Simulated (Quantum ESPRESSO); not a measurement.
Run report: Ti, single-point calculation (part 1 of 2)

Ti (Fm-3m, 1 atom in the cell), computed with Kohn-Sham DFT of a periodic cell, PBE, SSSP 1.3 efficiency PBE, no spin polarisation (Quantum ESPRESSO 7.5).

The structure derives from an entry of the Crystallography Open Database. The volume is scaled by 0.98.

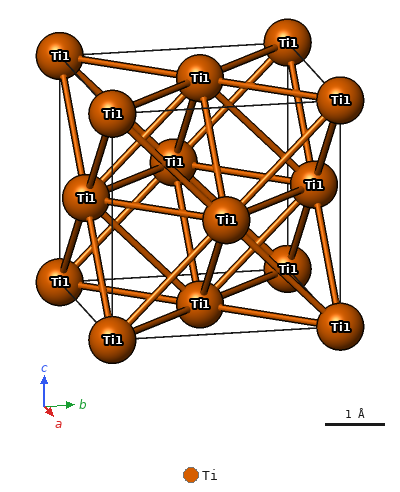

The structure as given in the input (ball-and-stick view of the cell 4 times as large as that of the calculation, set on its symmetry axes, seen slightly off an axis; atoms are numbered from 1 in the order of the input). Near neighbours in the crystal (not all of them lie inside the picture): Ti has 12 Ti at 2.85 Å.

### Summary

| quantity | value |
| --- | --- |
| outcome | converged |
| space group (tolerance 0.01 Å) | Fm-3m (225) |
| electrons treated | 12 |
| free energy | −1622.4193 eV |
| Fermi energy | 14.224 eV |
| gap on the k-point mesh | none (metallic) |
| pressure | 6.70 GPa |
| largest force (length of the vector) | under 0.001 eV/Å |
| hardware | 1 thread of Arm Neoverse V2, 240 GiB of memory available, shared host |
| wall time | 7.3 s |
| peak memory | 0.09 GiB |

Notes on the run: negative rho. The cell is under a pressure of 6.7 GPa at this level, so it is not at its volume of zero pressure.

### Input
```
&CONTROL
  calculation = 'scf'
  prefix = 'pwscf'
  outdir = './tmp'
  pseudo_dir = './pseudo'
  tprnfor = .true.
  tstress = .true.
  disk_io = 'nowf'
/
&SYSTEM
  ibrav = 0
  nat = 1
  ntyp = 1
  ecutwfc = 55
  ecutrho = 440
  nbnd = 12
  occupations = 'smearing'
  smearing = 'fd'
  degauss = 0.00367493
/
&ELECTRONS
  conv_thr = 2d-10
  electron_maxstep = 120
  mixing_beta = 0.5
/
ATOMIC_SPECIES
Ti    47.8670 ti_pbe_v1.4.uspp.F.UPF
CELL_PARAMETERS angstrom
   0.0000000000    2.0163754284    2.0163754284
   2.0163754284    0.0000000000    2.0163754284
   2.0163754284    2.0163754284    0.0000000000
ATOMIC_POSITIONS crystal
Ti     0.0000000000    0.0000000000    0.0000000000
K_POINTS automatic
11 11 11 0 0 0
```

Command:
```bash
OMP_NUM_THREADS=1 pw.x -in pw.in > pw.out
```

### Output
```
This program is part of the open-source Quantum ESPRESSO suite
     for quantum simulation of materials; please cite
         "P. Giannozzi et al., J. Phys.:Condens. Matter 21 395502 (2009);
         "P. Giannozzi et al., J. Phys.:Condens. Matter 29 465901 (2017);
         "P. Giannozzi et al., J. Chem. Phys. 152 154105 (2020);
          URL
     in publications or presentations arising from this work. More details at

     Message from routine setup:
     using ibrav=0 with symmetry is DISCOURAGED, use correct ibrav instead

     G-vector sticks info
     --------------------
     sticks:   dense  smooth     PW     G-vecs:    dense   smooth      PW
     Sum         871     439    151                17153     6081    1139

     Using Slab Decomposition

     bravais-lattice index     =            0
     lattice parameter (alat)  =       5.3887  a.u.
     unit-cell volume          =     110.6473 (a.u.)^3
     number of atoms/cell      =            1
     number of atomic types    =            1
     number of electrons       =        12.00
     number of Kohn-Sham states=           12
     kinetic-energy cutoff     =      55.0000  Ry
     charge density cutoff     =     440.0000  Ry
     scf convergence threshold =      2.0E-10
     mixing beta               =       0.5000
     number of iterations used =            8  plain     mixing
     Exchange-correlation=  SLA  PW   PBX  PBC
                           (   1   4   3   4   0   0   0)

     celldm(1)=   5.388716  celldm(2)=   0.000000  celldm(3)=   0.000000
     celldm(4)=   0.000000  celldm(5)=   0.000000  celldm(6)=   0.000000

     crystal axes: (cart. coord. in units of alat)
               a(1) = (   0.000000   0.707107   0.707107 )
               a(2) = (   0.707107   0.000000   0.707107 )
               a(3) = (   0.707107   0.707107   0.000000 )

     reciprocal axes: (cart. coord. in units 2 pi/alat)
               b(1) = ( -0.707107  0.707107  0.707107 )
               b(2) = (  0.707107 -0.707107  0.707107 )
               b(3) = (  0.707107  0.707107 -0.707107 )

     PseudoPot. # 1 for Ti read from file:
     ti_pbe_v1.4.uspp.F.UPF
     Pseudo is Ultrasoft + core correction, Zval = 12.0
     Generated by new atomic code, or converted to UPF format
     Using radial grid of  851 points,  6 beta functions with:
                l(1) =   0
                l(2) =   0
                l(3) =   1
                l(4) =   1
                l(5) =   2
                l(6) =   2
     Q(r) pseudized with  6 coefficients,  rinner =    1.000   1.000   1.000
                                                       1.000   1.000

     atomic species   valence    mass     pseudopotential
     Ti               12.00    47.86700     Ti( 1.00)

     48 Sym. Ops., with inversion, found

   Cartesian axes

     site n.     atom                  positions (alat units)
         1        Ti     tau(   1) = (   0.0000000   0.0000000   0.0000000  )

     number of k points=    56  Fermi-Dirac smearing, width (Ry)=  0.0037
                       cart. coord. in units 2pi/alat
        k(    1) = (   0.0000000   0.0000000   0.0000000), wk =   0.0015026
        k(    2) = (   0.0642824   0.0642824  -0.0642824), wk =   0.0120210
        k(    3) = (   0.1285649   0.1285649  -0.1285649), wk =   0.0120210
        k(    4) = (   0.1928473   0.1928473  -0.1928473), wk =   0.0120210
        k(    5) = (   0.2571297   0.2571297  -0.2571297), wk =   0.0120210
        k(    6) = (   0.3214122   0.3214122  -0.3214122), wk =   0.0120210
        k(    7) = (   0.1285649   0.0000000  -0.0000000), wk =   0.0090158
        k(    8) = (   0.1928473   0.0642824  -0.0642824), wk =   0.0360631
        k(    9) = (   0.2571297   0.1285649  -0.1285649), wk =   0.0360631
        k(   10) = (   0.3214122   0.1928473  -0.1928473), wk =   0.0360631
        k(   11) = (   0.3856946   0.2571297  -0.2571297), wk =   0.0360631
        k(   12) = (  -0.2571297  -0.3856946   0.3856946), wk =   0.0360631
        k(   13) = (  -0.1928473  -0.3214122   0.3214122), wk =   0.0360631
        k(   14) = (  -0.1285649  -0.2571297   0.2571297), wk =   0.0360631
        k(   15) = (  -0.0642824  -0.1928473   0.1928473), wk =   0.0360631
        k(   16) = (  -0.0000000  -0.1285649   0.1285649), wk =   0.0180316
        k(   17) = (   0.2571297   0.0000000  -0.0000000), wk =   0.0090158
        k(   18) = (   0.3214122   0.0642824  -0.0642824), wk =   0.0360631
        k(   19) = (   0.3856946   0.1285649  -0.1285649), wk =   0.0360631
        k(   20) = (   0.4499770   0.1928473  -0.1928473), wk =   0.0360631
        k(   21) = (  -0.1928473  -0.4499770   0.4499770), wk =   0.0360631
        k(   22) = (  -0.1285649  -0.3856946   0.3856946), wk =   0.0360631
        k(   23) = (  -0.0642824  -0.3214122   0.3214122), wk =   0.0360631
        k(   24) = (   0.0000000  -0.2571297   0.2571297), wk =   0.0180316
        k(   25) = (   0.3856946   0.0000000  -0.0000000), wk =   0.0090158
        k(   26) = (   0.4499770   0.0642824  -0.0642824), wk =   0.0360631
        k(   27) = (   0.5142595   0.1285649  -0.1285649), wk =   0.0360631
        k(   28) = (  -0.1285649  -0.5142595   0.5142595), wk =   0.0360631
        k(   29) = (  -0.0642824  -0.4499770   0.4499770), wk =   0.0360631
        k(   30) = (  -0.0000000  -0.3856946   0.3856946), wk =   0.0180316
        k(   31) = (   0.5142595   0.0000000  -0.0000000), wk =   0.0090158
        k(   32) = (   0.5785419   0.0642824  -0.0642824), wk =   0.0360631
        k(   33) = (  -0.0642824  -0.5785419   0.5785419), wk =   0.0360631
        k(   34) = (  -0.0000000  -0.5142595   0.5142595), wk =   0.0180316
        k(   35) = (   0.6428243  -0.0000000   0.0000000), wk =   0.0090158
        k(   36) = (  -0.0000000  -0.6428243   0.6428243), wk =   0.0180316
        k(   37) = (   0.2571297   0.1285649   0.0000000), wk =   0.0360631
        k(   38) = (   0.3214122   0.1928473  -0.0642824), wk =   0.0721262
        k(   39) = (   0.3856946   0.2571297  -0.1285649), wk =   0.0721262
        k(   40) = (  -0.2571297  -0.3856946   0.5142595), wk =   0.0721262
        k(   41) = (   0.3856946   0.1285649  -0.0000000), wk =   0.0360631
        k(   42) = (   0.4499770   0.1928473  -0.0642824), wk =   0.0721262
        k(   43) = (  -0.1928473  -0.4499770   0.5785419), wk =   0.0721262
        k(   44) = (  -0.1285649  -0.3856946   0.5142595), wk =   0.0721262
        k(   45) = (  -0.0642824  -0.3214122   0.4499770), wk =   0.0721262
        k(   46) = (   0.0000000  -0.2571297   0.3856946), wk =   0.0360631
        k(   47) = (   0.5142595   0.1285649   0.0000000), wk =   0.0360631
        k(   48) = (  -0.1285649  -0.5142595   0.6428243), wk =   0.0721262
        k(   49) = (  -0.0642824  -0.4499770   0.5785419), wk =   0.0721262
        k(   50) = (   0.0000000  -0.3856946   0.5142595), wk =   0.0360631
        k(   51) = (  -0.0642824  -0.5785419   0.7071068), wk =   0.0360631
        k(   52) = (  -0.0000000  -0.5142595   0.6428243), wk =   0.0360631
        k(   53) = (  -0.1928473  -0.4499770   0.7071068), wk =   0.0360631
        k(   54) = (  -0.1285649  -0.3856946   0.6428243), wk =   0.0721262
        k(   55) = (  -0.0642824  -0.4499770   0.7071068), wk =   0.0360631
        k(   56) = (   0.0000000  -0.3856946   0.6428243), wk =   0.0360631

     Dense  grid:    17153 G-vectors     FFT dimensions: (  36,  36,  36)

     Smooth grid:     6081 G-vectors     FFT dimensions: (  25,  25,  25)

     Check: negative core charge=   -0.000005

     Initial potential from superposition of free atoms

     starting charge      11.0000, renormalised to      12.0000

     negative rho (up, down):  1.029E-03 0.000E+00
     Starting wfcs are   10 randomized atomic wfcs +    2 random wfcs

     Self-consistent Calculation

     iteration #  1     ecut=    55.00 Ry     beta= 0.50
     Davidson diagonalization with overlap
     ethr =  1.00E-02,  avg # of iterations =  4.8

     negative rho (up, down):  1.582E-03 0.000E+00

     total energy              =    -119.09401821 Ry
     estimated scf accuracy    <       0.60832015 Ry

     iteration #  2     ecut=    55.00 Ry     beta= 0.50
     Davidson diagonalization with overlap
     ethr =  5.07E-03,  avg # of iterations =  2.0

     negative rho (up, down):  5.805E-04 0.000E+00

     total energy              =    -119.24308945 Ry
     estimated scf accuracy    <       0.01210078 Ry

     iteration #  3     ecut=    55.00 Ry     beta= 0.50
     Davidson diagonalization with overlap
     ethr =  1.01E-04,  avg # of iterations =  2.7

     negative rho (up, down):  4.221E-04 0.000E+00

     total energy              =    -119.24560907 Ry
     estimated scf accuracy    <       0.00020138 Ry

     iteration #  4     ecut=    55.00 Ry     beta= 0.50
     Davidson diagonalization with overlap
     ethr =  1.68E-06,  avg # of iterations =  3.4

     negative rho (up, down):  4.188E-04 0.000E+00

     total energy              =    -119.24562129 Ry
     estimated scf accuracy    <       0.00000073 Ry

     iteration #  5     ecut=    55.00 Ry     beta= 0.50
     Davidson diagonalization with overlap
     ethr =  6.08E-09,  avg # of iterations =  2.1

     negative rho (up, down):  4.185E-04 0.000E+00

     total energy              =    -119.24562162 Ry
     estimated scf accuracy    <       0.00000009 Ry

     iteration #  6     ecut=    55.00 Ry     beta= 0.50
     Davidson diagonalization with overlap
     ethr =  7.58E-10,  avg # of iterations =  1.8

     negative rho (up, down):  4.187E-04 0.000E+00

     total energy              =    -119.24562164 Ry
     estimated scf accuracy    <       0.00000001 Ry

     iteration #  7     ecut=    55.00 Ry     beta= 0.50
     Davidson diagonalization with overlap
     ethr =  8.44E-11,  avg # of iterations =  2.0

     negative rho (up, down):  4.187E-04 0.000E+00

     total energy              =    -119.24562164 Ry
     estimated scf accuracy    <          3.0E-09 Ry

     iteration #  8     ecut=    55.00 Ry     beta= 0.50
     Davidson diagonalization with overlap
     ethr =  2.51E-11,  avg # of iterations =  2.0

     negative rho (up, down):  4.187E-04 0.000E+00

     total energy              =    -119.24562164 Ry
     estimated scf accuracy    <          6.2E-10 Ry

     iteration #  9     ecut=    55.00 Ry     beta= 0.50
     Davidson diagonalization with overlap
     ethr =  5.17E-12,  avg # of iterations =  1.7

     negative rho (up, down):  4.187E-04 0.000E+00

     End of self-consistent calculation

          k = 0.0000 0.0000 0.0000 (   749 PWs)   bands (ev):

   -42.3400 -18.1395 -18.1395 -18.1395   8.0265  15.1474  15.1474  15.1474
    16.9182  16.9182  29.7960  34.5597

          k = 0.0643 0.0643-0.0643 (   749 PWs)   bands (ev):

   -42.3277 -18.2064 -18.1478 -18.1478   8.3063  14.9726  15.2472  15.2472
    16.8544  16.8544  30.0312  32.7434

          k = 0.1286 0.1286-0.1286 (   770 PWs)   bands (ev):

   -42.2948 -18.3834 -18.1697 -18.1697   9.0871  14.5725  15.4238  15.4238
    16.8099  16.8099  29.5509  30.9295

          k = 0.1928 0.1928-0.1928 (   763 PWs)   bands (ev):

   -42.2514 -18.6103 -18.1984 -18.1984  10.1627  14.2432  15.3868  15.3868
    17.1026  17.1026  27.1558  30.4617

          k = 0.2571 0.2571-0.2571 (   763 PWs)   bands (ev):

   -42.2112 -18.8142 -18.2245 -18.2245  11.0923  14.3566  15.1846  15.1846
    17.6335  17.6335  24.8597  29.6625

          k = 0.3214 0.3214-0.3214 (   766 PWs)   bands (ev):
```
